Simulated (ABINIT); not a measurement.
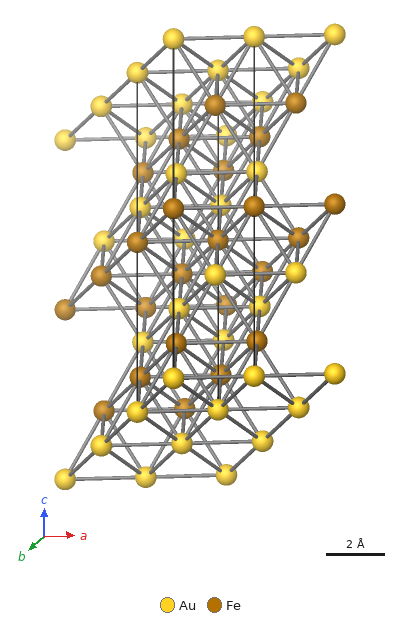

*The starting structure (ball-and-stick view of the cell 3 times as large as that of the calculation, set on its symmetry axes, repeated 2 × 3 × 1, seen at an oblique angle). An atom can appear more than once, as a periodic image.*

# FeAu: geometry relaxation (part 1 of 3)

FeAu (R-3m, 2 atoms in the cell), computed with Kohn-Sham DFT of a periodic cell, PBE, unnamed-code PAW PBE default generated set, frozen core, spin-polarised (ABINIT 10.8.3).

The structure derives from a Materials Project entry.

Output
```
.Version 10.8.3 of ABINIT
 Symmetries : space group R-3 m (#166); Bravais hR (rhombohedral)
================================================================================
 Values of the parameters that define the memory need of the present run
     intxc =       0    ionmov =       2      iscf =      17    lmnmax =      31
     lnmax =       9     mgfft =      36  mpssoang =       4    mqgrid =    3001
     natom =       2  nloc_mem =       2    nspden =       2   nspinor =       1
    nsppol =       2      nsym =      12    n1xccc =       1    ntypat =       2
    occopt =       3   xclevel =       2
       mpw =         768          nfft =       46656          nkpt =          65
 PAW method is used; the additional fine FFT grid is defined by:
   mgfftf=        50    nfftf =    125000
================================================================================
================================================================================

--------------------------------------------------------------------------------
------------- Echo of variables that govern the present computation ------------
--------------------------------------------------------------------------------
 -outvars: echo values of preprocessed input variables --------
            acell      8.9902891294E+00  8.9902891294E+00  8.9902891294E+00 Bohr
              amu      1.96966540E+02  5.58470000E+01
          chkprim           0
      chksymtnons           0
          dilatmx      1.08000000E+00
             ecut      1.54000000E+01 Hartree
           ecutsm      5.00000000E-01 Hartree
           ionmov           2
                       outvar_i_n : Printing only first  50 k-points.
              ixc          11
                       outvar_i_n : Printing only first  50 k-points.
         kptrlatt        8    0    0      0    8    0      0    0    8
          kptrlen      4.26850688E+01
            natom           2
            nband          23
            ngfft          36      36      36
          ngfftdg          50      50      50
             nkpt          65
           nspden           2
           nsppol           2
            nstep          80
             nsym          12
            ntime          50
           ntypat           2
                       prtocc : prtvol=0, do not print more k-points.
                       1.000000  1.000000  1.000000  1.000000  1.000000  1.000000
                       1.000000  1.000000  1.000000  1.000000  1.000000  1.000000
                       1.000000  1.000000  1.000000  1.000000  1.000000  1.000000
                       0.000000  0.000000  0.000000  0.000000  0.000000
                       1.000000  1.000000  1.000000  1.000000  1.000000  1.000000
                       1.000000  1.000000  1.000000  1.000000  1.000000  1.000000
                       1.000000  1.000000  1.000000  1.000000  1.000000  1.000000
                       0.000000  0.000000  0.000000  0.000000  0.000000
                       1.000000  1.000000  1.000000  1.000000  1.000000  1.000000
                       1.000000  1.000000  1.000000  1.000000  1.000000  1.000000
                       1.000000  1.000000  1.000000  1.000000  1.000000  1.000000
                       0.000000  0.000000  0.000000  0.000000  0.000000
                       1.000000  1.000000  1.000000  1.000000  1.000000  1.000000
                       1.000000  1.000000  1.000000  1.000000  1.000000  1.000000
                       1.000000  1.000000  1.000000  1.000000  1.000000  1.000000
                       0.000000  0.000000  0.000000  0.000000  0.000000
                       1.000000  1.000000  1.000000  1.000000  1.000000  1.000000
                       1.000000  1.000000  1.000000  1.000000  1.000000  1.000000
                       1.000000  1.000000  1.000000  1.000000  1.000000  1.000000
                       0.000000  0.000000  0.000000  0.000000  0.000000
                       1.000000  1.000000  1.000000  1.000000  1.000000  1.000000
                       1.000000  1.000000  1.000000  1.000000  1.000000  1.000000
                       1.000000  1.000000  1.000000  1.000000  1.000000  1.000000
                       0.000000  0.000000  0.000000  0.000000  0.000000
                       1.000000  1.000000  1.000000  1.000000  1.000000  1.000000
                       1.000000  1.000000  1.000000  1.000000  1.000000  1.000000
                       1.000000  1.000000  1.000000  1.000000  1.000000  1.000000
                       0.000000  0.000000  0.000000  0.000000  0.000000
                       1.000000  1.000000  1.000000  1.000000  1.000000  1.000000
                       1.000000  1.000000  1.000000  1.000000  1.000000  1.000000
                       1.000000  1.000000  1.000000  1.000000  1.000000  1.000000
                       0.000000  0.000000  0.000000  0.000000  0.000000
                       1.000000  1.000000  1.000000  1.000000  1.000000  1.000000
                       1.000000  1.000000  1.000000  1.000000  1.000000  1.000000
                       1.000000  1.000000  1.000000  1.000000  1.000000  1.000000
                       0.000000  0.000000  0.000000  0.000000  0.000000
                       1.000000  1.000000  1.000000  1.000000  1.000000  1.000000
                       1.000000  1.000000  1.000000  1.000000  1.000000  1.000000
                       1.000000  1.000000  1.000000  1.000000  1.000000  1.000000
                       0.000000  0.000000  0.000000  0.000000  0.000000
                       1.000000  1.000000  1.000000  1.000000  1.000000  1.000000
                       1.000000  1.000000  1.000000  1.000000  1.000000  1.000000
                       1.000000  1.000000  1.000000  1.000000  1.000000  1.000000
                       0.000000  0.000000  0.000000  0.000000  0.000000
                       1.000000  1.000000  1.000000  1.000000  1.000000  1.000000
                       1.000000  1.000000  1.000000  1.000000  1.000000  1.000000
                       1.000000  1.000000  1.000000  1.000000  1.000000  1.000000
                       0.000000  0.000000  0.000000  0.000000  0.000000
                       1.000000  1.000000  1.000000  1.000000  1.000000  1.000000
                       1.000000  1.000000  1.000000  1.000000  1.000000  1.000000
                       1.000000  1.000000  1.000000  1.000000  1.000000  1.000000
                       0.000000  0.000000  0.000000  0.000000  0.000000
                       1.000000  1.000000  1.000000  1.000000  1.000000  1.000000
                       1.000000  1.000000  1.000000  1.000000  1.000000  1.000000
                       1.000000  1.000000  1.000000  1.000000  1.000000  1.000000
                       0.000000  0.000000  0.000000  0.000000  0.000000
                       1.000000  1.000000  1.000000  1.000000  1.000000  1.000000
                       1.000000  1.000000  1.000000  1.000000  1.000000  1.000000
                       1.000000  1.000000  1.000000  1.000000  1.000000  1.000000
                       0.000000  0.000000  0.000000  0.000000  0.000000
                       1.000000  1.000000  1.000000  1.000000  1.000000  1.000000
                       1.000000  1.000000  1.000000  1.000000  1.000000  1.000000
                       1.000000  1.000000  1.000000  1.000000  1.000000  0.000000
                       0.000000  0.000000  0.000000  0.000000  0.000000
                       1.000000  1.000000  1.000000  1.000000  1.000000  1.000000
                       1.000000  1.000000  1.000000  1.000000  1.000000  1.000000
                       1.000000  1.000000  1.000000  1.000000  1.000000  0.000000
                       0.000000  0.000000  0.000000  0.000000  0.000000
                       1.000000  1.000000  1.000000  1.000000  1.000000  1.000000
                       1.000000  1.000000  1.000000  1.000000  1.000000  1.000000
                       1.000000  1.000000  1.000000  1.000000  1.000000  0.000000
                       0.000000  0.000000  0.000000  0.000000  0.000000
                       1.000000  1.000000  1.000000  1.000000  1.000000  1.000000
                       1.000000  1.000000  1.000000  1.000000  1.000000  1.000000
                       1.000000  1.000000  1.000000  1.000000  1.000000  0.000000
                       0.000000  0.000000  0.000000  0.000000  0.000000
                       1.000000  1.000000  1.000000  1.000000  1.000000  1.000000
                       1.000000  1.000000  1.000000  1.000000  1.000000  1.000000
                       1.000000  1.000000  1.000000  1.000000  1.000000  0.000000
                       0.000000  0.000000  0.000000  0.000000  0.000000
                       1.000000  1.000000  1.000000  1.000000  1.000000  1.000000
                       1.000000  1.000000  1.000000  1.000000  1.000000  1.000000
                       1.000000  1.000000  1.000000  1.000000  1.000000  0.000000
                       0.000000  0.000000  0.000000  0.000000  0.000000
                       1.000000  1.000000  1.000000  1.000000  1.000000  1.000000
                       1.000000  1.000000  1.000000  1.000000  1.000000  1.000000
                       1.000000  1.000000  1.000000  1.000000  1.000000  0.000000
                       0.000000  0.000000  0.000000  0.000000  0.000000
                       1.000000  1.000000  1.000000  1.000000  1.000000  1.000000
                       1.000000  1.000000  1.000000  1.000000  1.000000  1.000000
                       1.000000  1.000000  1.000000  1.000000  1.000000  0.000000
                       0.000000  0.000000  0.000000  0.000000  0.000000
                       1.000000  1.000000  1.000000  1.000000  1.000000  1.000000
                       1.000000  1.000000  1.000000  1.000000  1.000000  1.000000
                       1.000000  1.000000  1.000000  1.000000  1.000000  0.000000
                       0.000000  0.000000  0.000000  0.000000  0.000000
                       1.000000  1.000000  1.000000  1.000000  1.000000  1.000000
                       1.000000  1.000000  1.000000  1.000000  1.000000  1.000000
                       1.000000  1.000000  1.000000  1.000000  1.000000  0.000000
                       0.000000  0.000000  0.000000  0.000000  0.000000
                       1.000000  1.000000  1.000000  1.000000  1.000000  1.000000
                       1.000000  1.000000  1.000000  1.000000  1.000000  1.000000
                       1.000000  1.000000  1.000000  1.000000  1.000000  0.000000
                       0.000000  0.000000  0.000000  0.000000  0.000000
                       1.000000  1.000000  1.000000  1.000000  1.000000  1.000000
                       1.000000  1.000000  1.000000  1.000000  1.000000  1.000000
                       1.000000  1.000000  1.000000  1.000000  1.000000  0.000000
                       0.000000  0.000000  0.000000  0.000000  0.000000
                       1.000000  1.000000  1.000000  1.000000  1.000000  1.000000
                       1.000000  1.000000  1.000000  1.000000  1.000000  1.000000
                       1.000000  1.000000  1.000000  1.000000  1.000000  0.000000
                       0.000000  0.000000  0.000000  0.000000  0.000000
                       1.000000  1.000000  1.000000  1.000000  1.000000  1.000000
                       1.000000  1.000000  1.000000  1.000000  1.000000  1.000000
                       1.000000  1.000000  1.000000  1.000000  1.000000  0.000000
                       0.000000  0.000000  0.000000  0.000000  0.000000
                       1.000000  1.000000  1.000000  1.000000  1.000000  1.000000
                       1.000000  1.000000  1.000000  1.000000  1.000000  1.000000
                       1.000000  1.000000  1.000000  1.000000  1.000000  0.000000
                       0.000000  0.000000  0.000000  0.000000  0.000000
                       1.000000  1.000000  1.000000  1.000000  1.000000  1.000000
                       1.000000  1.000000  1.000000  1.000000  1.000000  1.000000
                       1.000000  1.000000  1.000000  1.000000  1.000000  0.000000
                       0.000000  0.000000  0.000000  0.000000  0.000000
                       1.000000  1.000000  1.000000  1.000000  1.000000  1.000000
                       1.000000  1.000000  1.000000  1.000000  1.000000  1.000000
                       1.000000  1.000000  1.000000  1.000000  1.000000  0.000000
                       0.000000  0.000000  0.000000  0.000000  0.000000
                       1.000000  1.000000  1.000000  1.000000  1.000000  1.000000
                       1.000000  1.000000  1.000000  1.000000  1.000000  1.000000
                       1.000000  1.000000  1.000000  1.000000  1.000000  0.000000
                       0.000000  0.000000  0.000000  0.000000  0.000000
                       1.000000  1.000000  1.000000  1.000000  1.000000  1.000000
                       1.000000  1.000000  1.000000  1.000000  1.000000  1.000000
                       1.000000  1.000000  1.000000  1.000000  1.000000  0.000000
                       0.000000  0.000000  0.000000  0.000000  0.000000
                       1.000000  1.000000  1.000000  1.000000  1.000000  1.000000
                       1.000000  1.000000  1.000000  1.000000  1.000000  1.000000
                       1.000000  1.000000  1.000000  1.000000  1.000000  0.000000
                       0.000000  0.000000  0.000000  0.000000  0.000000
                       1.000000  1.000000  1.000000  1.000000  1.000000  1.000000
                       1.000000  1.000000  1.000000  1.000000  1.000000  1.000000
                       1.000000  1.000000  1.000000  1.000000  1.000000  0.000000
                       0.000000  0.000000  0.000000  0.000000  0.000000
                       1.000000  1.000000  1.000000  1.000000  1.000000  1.000000
                       1.000000  1.000000  1.000000  1.000000  1.000000  1.000000
                       1.000000  1.000000  1.000000  1.000000  1.000000  0.000000
                       0.000000  0.000000  0.000000  0.000000  0.000000
                       1.000000  1.000000  1.000000  1.000000  1.000000  1.000000
                       1.000000  1.000000  1.000000  1.000000  1.000000  1.000000
                       1.000000  1.000000  1.000000  1.000000  1.000000  0.000000
                       0.000000  0.000000  0.000000  0.000000  0.000000
                       1.000000  1.000000  1.000000  1.000000  1.000000  1.000000
                       1.000000  1.000000  1.000000  1.000000  1.000000  1.000000
                       1.000000  1.000000  1.000000  1.000000  1.000000  0.000000
                       0.000000  0.000000  0.000000  0.000000  0.000000
                       1.000000  1.000000  1.000000  1.000000  1.000000  1.000000
                       1.000000  1.000000  1.000000  1.000000  1.000000  1.000000
                       1.000000  1.000000  1.000000  1.000000  1.000000  0.000000
                       0.000000  0.000000  0.000000  0.000000  0.000000
                       1.000000  1.000000  1.000000  1.000000  1.000000  1.000000
                       1.000000  1.000000  1.000000  1.000000  1.000000  1.000000
                       1.000000  1.000000  1.000000  1.000000  1.000000  0.000000
                       0.000000  0.000000  0.000000  0.000000  0.000000
                       1.000000  1.000000  1.000000  1.000000  1.000000  1.000000
                       1.000000  1.000000  1.000000  1.000000  1.000000  1.000000
                       1.000000  1.000000  1.000000  1.000000  1.000000  0.000000
                       0.000000  0.000000  0.000000  0.000000  0.000000
                       1.000000  1.000000  1.000000  1.000000  1.000000  1.000000
                       1.000000  1.000000  1.000000  1.000000  1.000000  1.000000
                       1.000000  1.000000  1.000000  1.000000  1.000000  0.000000
                       0.000000  0.000000  0.000000  0.000000  0.000000
                       1.000000  1.000000  1.000000  1.000000  1.000000  1.000000
                       1.000000  1.000000  1.000000  1.000000  1.000000  1.000000
                       1.000000  1.000000  1.000000  1.000000  1.000000  0.000000
                       0.000000  0.000000  0.000000  0.000000  0.000000
                       1.000000  1.000000  1.000000  1.000000  1.000000  1.000000
                       1.000000  1.000000  1.000000  1.000000  1.000000  1.000000
                       1.000000  1.000000  1.000000  1.000000  1.000000  0.000000
                       0.000000  0.000000  0.000000  0.000000  0.000000
                       1.000000  1.000000  1.000000  1.000000  1.000000  1.000000
                       1.000000  1.000000  1.000000  1.000000  1.000000  1.000000
                       1.000000  1.000000  1.000000  1.000000  1.000000  0.000000
                       0.000000  0.000000  0.000000  0.000000  0.000000
                       1.000000  1.000000  1.000000  1.000000  1.000000  1.000000
                       1.000000  1.000000  1.000000  1.000000  1.000000  1.000000
                       1.000000  1.000000  1.000000  1.000000  1.000000  0.000000
                       0.000000  0.000000  0.000000  0.000000  0.000000
                       1.000000  1.000000  1.000000  1.000000  1.000000  1.000000
                       1.000000  1.000000  1.000000  1.000000  1.000000  1.000000
                       1.000000  1.000000  1.000000  1.000000  1.000000  0.000000
                       0.000000  0.000000  0.000000  0.000000  0.000000
                       1.000000  1.000000  1.000000  1.000000  1.000000  1.000000
                       1.000000  1.000000  1.000000  1.000000  1.000000  1.000000
                       1.000000  1.000000  1.000000  1.000000  1.000000  0.000000
                       0.000000  0.000000  0.000000  0.000000  0.000000
                       1.000000  1.000000  1.000000  1.000000  1.000000  1.000000
                       1.000000  1.000000  1.000000  1.000000  1.000000  1.000000
                       1.000000  1.000000  1.000000  1.000000  1.000000  0.000000
                       0.000000  0.000000  0.000000  0.000000  0.000000
                       prtocc : prtvol=0, do not print more k-points.
           occopt           3
          optcell           2
        pawecutdg      3.08000000E+01 Hartree
          pawovlp     -1.0000000000E+00
         pawxcdev           0
           prtden           0
        prtebands           0
           prteig           0
            prtwf           0
            rprim      2.9674427140E-01  1.7132538500E-01  9.3946285180E-01
                      -2.9674427140E-01  1.7132538500E-01  9.3946285180E-01
                       0.0000000000E+00 -3.4265077000E-01  9.3946285180E-01
          spgroup         166
           spinat      0.0000000000E+00  0.0000000000E+00  0.0000000000E+00
                       0.0000000000E+00  0.0000000000E+00  3.0000000000E+00
           tolmxf      2.00000000E-05
           tolsym      1.00000000E-06
           tolvrs      1.00000000E-10
```

Cost: the PBE cell relaxation behind this (2 atoms in its input) needed 7.2 min on one thread of AMD EPYC 9R45 (Zen 5). Command: `abinit run.abi > log 2>&1`. The host was shared, so the time is rough.
